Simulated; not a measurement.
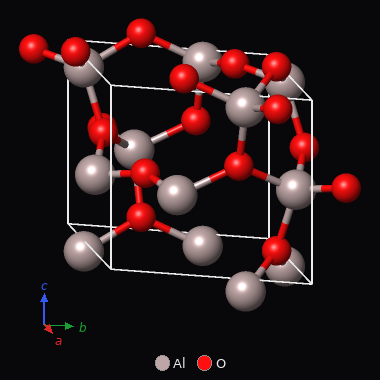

The system is Al₂O₃ (Cmc2_1, No. 36; 10 atoms in the cell); the picture shows the reference structure. The energy is mapped over two homogeneous strains (x along [1 0 0], y along [0 1 0], z along [0 0 1] of the conventional cell). The first coordinate is: engineering shear strain xy; the second: equal normal strain along x and y. Nothing is relaxed (fractional coordinates fixed). The grid has 9 × 9 points; 45 points were computed and 36 follow by symmetry. Points are written as (first, second). Energies are in meV/atom, from the lowest grid point. Computed with DFT PBE, scalar-relativistic, plane waves, PAW. Settings: cutoff 520 eV, k-mesh 6×6×6, gaussian smearing 0.05 eV, no spin polarisation.

Its coordinates:

```xyz
10
Lattice="4.8735 -2.7888 0.0000 4.8735 2.7888 0.0000 0.0000 0.0000 4.9892" Properties=species:S:1:pos:R:3 pbc="T T T"
Al    8.1059   -0.8901    4.6494
Al    1.6411   -0.8901    4.6494
Al    8.1059    0.8901    2.1548
Al    1.6411    0.8901    2.1548
O     4.8735   -1.5804    2.4258
O     7.5797   -0.6654    2.9380
O     2.1673   -0.6654    2.9380
O     7.5797    0.6654    0.4434
O     2.1673    0.6654    0.4434
O     4.8735    1.5804    4.9204
```

The input of one point:

```yaml
crystal:
  lattice:
    - [4.8734932269, -2.7888017443, 0.0]
    - [4.8734932269, 2.7888017443, 0.0]
    - [0.0, 0.0, 4.9892140785]
  atoms:
    - { symbol: Al, position: [0.9912209832, 0.6720486692, 0.9318866419] }
    - { symbol: Al, position: [0.3279513308, 0.0087790168, 0.9318866419] }
    - { symbol: Al, position: [0.6720486692, 0.9912209832, 0.4318866419] }
    - { symbol: Al, position: [0.0087790168, 0.3279513308, 0.4318866419] }
    - { symbol: O, position: [0.7833406966, 0.2166593034, 0.4862095676] }
    - { symbol: O, position: [0.896951133, 0.6583411884, 0.5888785743] }
    - { symbol: O, position: [0.3416588116, 0.103048867, 0.5888785743] }
    - { symbol: O, position: [0.6583411884, 0.896951133, 0.0888785743] }
    - { symbol: O, position: [0.103048867, 0.3416588116, 0.0888785743] }
    - { symbol: O, position: [0.2166593034, 0.7833406966, 0.9862095676] }
basis:
  ecutwfc: 520.0
kpoints:
  mp_grid: { grid: [6, 6, 6] }
hamiltonian:
  xc: pbe
  pseudopotentials: { kind: paw, paw: { folder: soft_1 } }
scf:
  occupations: { method: gaussian, width: 0.05 }
output:
  forces: true
  stress: true
  eigenvalues: true
  write_density: true
  write_potential: true
  elf: true
  volumetric_format: npy
```

Range: engineering shear strain xy from −30.0 to 30.0 %; equal normal strain along x and y from −15.00 to 15.00 %.

> Predict the map.

The lowest grid point is at (0.0 %, 0.00 %). It is the only kind of minimum in the scanned range. The highest grid point, (−30.0 %, −15.00 %), lies 2026 meV/atom above the lowest. Round the minimum the two coordinates are nearly uncoupled. The gap on the k-mesh is 4.2 eV at the lowest point and runs from 1.5 to 5.5 eV over the map.

```
second ↓, first →  −30.0  −22.5  −15.0  −7.5   0.0   7.5  15.0  22.5  30.0
            15.00    630    579    544   524   517   524   544   579   630
            11.25    472    404    356   329   320   329   356   404   472
             7.50    358    267    205   168   156   168   205   267   358
             3.75    306    188    107    59    43    59   107   188   306
             0.00    338    187     82    20     0    20    82   187   338
            −3.75    483    291    157    79    53    79   157   291   483
            −7.50    779    536    367   267   234   267   367   536   779
           −11.25   1273    966    753   628   586   628   753   966  1273
           −15.00   2026   1640   1373  1215  1163  1215  1373  1640  2026
```

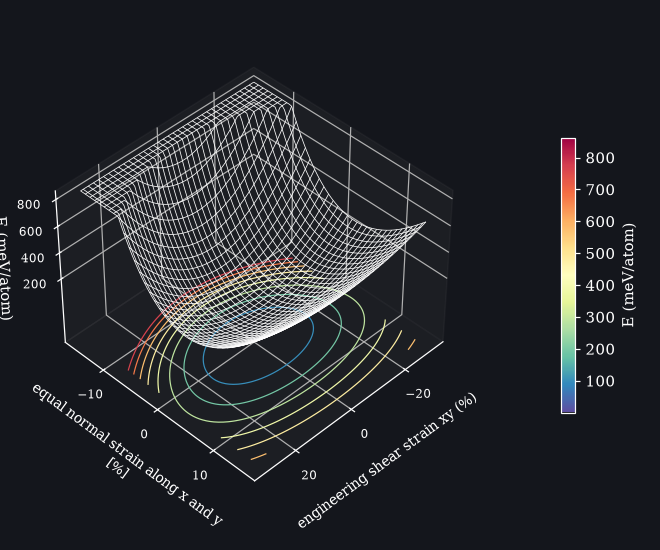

The picture shows a relief with its contours projected below, the highest walls cut off. Between grid points the surface is interpolated.

Time for the 45 points that were run: 5.7 min on 4 threads of Intel(R) Xeon(R) Gold 6455B (Sapphire Rapids) (shared host).
